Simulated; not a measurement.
Si$_{8}$C$_{8}$O (cell with a defect)

The calculation's input:

```
crystal:
  lattice:
    - [0.0, 0.0, 5.0742922929]
    - [-3.0919365161, 5.3553911397, 0.0]
    - [-3.0919365161, -5.3553911397, 0.0]
  atoms:
    - { symbol: Si, position: [0.4995817072, 0.1666666667, 0.3333333333] }
    - { symbol: Si, position: [0.4995817072, 0.6666666667, 0.3333333333] }
    - { symbol: Si, position: [0.4995817072, 0.1666666667, 0.8333333333] }
    - { symbol: Si, position: [0.4995817072, 0.6666666667, 0.8333333333] }
    - { symbol: Si, position: [0.9995817072, 0.8333333333, 0.1666666667] }
    - { symbol: Si, position: [0.9995817072, 0.3333333333, 0.1666666667] }
    - { symbol: Si, position: [0.9995817072, 0.8333333333, 0.6666666667] }
    - { symbol: Si, position: [0.9995817072, 0.3333333333, 0.6666666667] }
    - { symbol: C, position: [0.8754182928, 0.1666666667, 0.3333333333] }
    - { symbol: C, position: [0.8754182928, 0.6666666667, 0.3333333333] }
    - { symbol: C, position: [0.8754182928, 0.1666666667, 0.8333333333] }
    - { symbol: C, position: [0.8754182928, 0.6666666667, 0.8333333333] }
    - { symbol: C, position: [0.3754182928, 0.8333333333, 0.1666666667] }
    - { symbol: C, position: [0.3754182928, 0.3333333333, 0.1666666667] }
    - { symbol: C, position: [0.3754182928, 0.8333333333, 0.6666666667] }
    - { symbol: C, position: [0.3754182928, 0.3333333333, 0.6666666667] }
    - { symbol: O, position: [0.1666666667, 0.0, 0.0] }
  host:
    lattice:
      - [3.0919365161, 0.0, 0.0]
      - [-1.545968258, 2.6776955698, 0.0]
      - [0.0, 0.0, 5.0742922929]
    atoms:
      - { symbol: Si, position: [0.3333333333, 0.6666666667, 0.4995817072] }
      - { symbol: Si, position: [0.6666666667, 0.3333333333, 0.9995817072] }
      - { symbol: C, position: [0.3333333333, 0.6666666667, 0.8754182928] }
      - { symbol: C, position: [0.6666666667, 0.3333333333, 0.3754182928] }
basis:
  ecutwfc: 420
  xc_grid: 2
kpoints:
  mp_grid: { grid: [2, 2, 2], shift: [0.0, 0.0, 0.0] }
hamiltonian:
  xc: pbe
scf:
  occupations: { method: gaussian, width: 0.01 }
output:
  forces: true
  stress: false
  eigenvalues: true
  charged_corrections:
    defect_position: [0.16666667, 0.0, 0.0]
    epsilon: [[10.2148, 0.0, 0.0], [0.0, 10.2148, 0.0], [0.0, 0.0, 11.3838]]
  write_density: true
  write_potential: true
  elf: true
  volumetric_format: npy
relax:
  adjacent_minimum: "off"
  f_tol: 0.025
  max_steps: 45
```

Launched as:

```sh
dft run input.yaml --threads 4 --pin off --max-ram 10240MiB --backend cpu --events-out ev --progress --plain --runs-dir out
```

The fields are those of the run's last geometry, not of the input's.

Computed with DFT PBE, scalar-relativistic, plane waves, PAW.

### Predict the valence pseudo-density and electron localisation function between the atoms.

Si–O (1.81 Å): the density is about 0.83 e/Å³ at the midpoint; the ELF peaks at about 0.85 between the atoms.
Si–C (1.82 Å): ρ at the midpoint is about 0.96 e/Å³; the ELF peaks at about 0.90 between the atoms.
Si–C (1.87 Å): the density is about 0.9 e/Å³ at the midpoint; the ELF peaks at about 0.95 between the atoms.
Si–C (1.93 Å): the density is about 0.81 e/Å³ at the midpoint; the ELF peaks at about 0.90 between the atoms.

### Does the calculation give a band gap?

It has no gap at the Fermi level in this calculation.

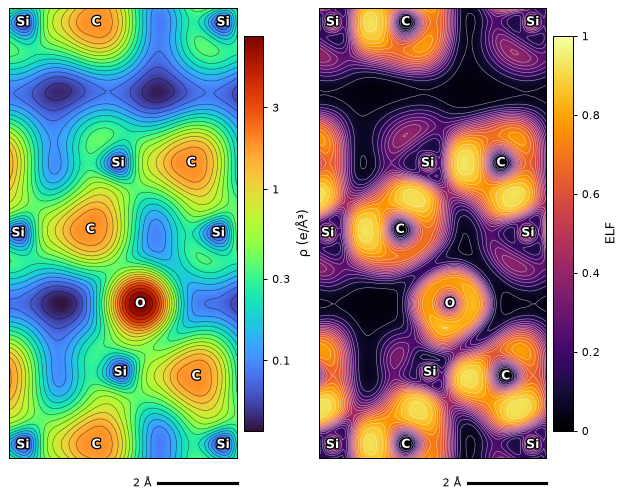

Computed valence pseudo-density and electron localisation function on the (011) plane of the calculation cell, in this order. 

The density is the valence pseudo-density of a PAW calculation; it isn't the true density close to the nuclei.

The PBE relaxation behind this (17 atoms in its input) took 5.5 s on 4 threads of Arm Neoverse V1, with a peak memory of 0.48 GiB. The machine was shared, so the time is rough. The program was a development build.
